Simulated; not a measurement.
Here is a crystal structure:

```
Cr
1.0
     2.39398    0.00000    0.00000
     0.00000    2.39398    0.00000
     0.00000    0.00000    3.97440
Cr
2
Direct
  0.00000 0.00000 0.00000
  0.50000 0.50000 0.50000
```

> Summarise the structure in words.

The element is chromium. Space group: I4/mmm (No. 139). Lattice: body-centred tetragonal. The cell holds two atoms. Each Cr has twelve Cr in a distorted cuboctahedral arrangement at 2.39 to 2.61 Å. The bonds build a three-dimensional framework.

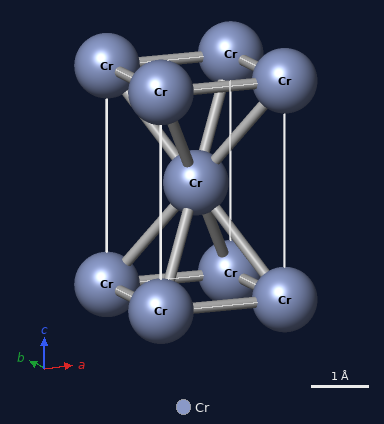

Shown here is a ball-and-stick view of the crystal, taken slightly off an axis. The conventional unit cell is outlined; an atom on or near a face, edge or corner is repeated at each equivalent position. Colours: chromium light blue.

Provenance: a structure as deposited in the Crystallography Open Database. The cell was then strained or its atoms displaced on purpose. The program was used for an electronic-structure calculation on it.

At this level of theory the cell isn't at rest (compressed, at 10 GPa), so its distances can differ from those at equilibrium, the more so the softer the solid.

The PBE single point behind this took 10 s of wall time on one thread (processor not recorded). The program was a development build.
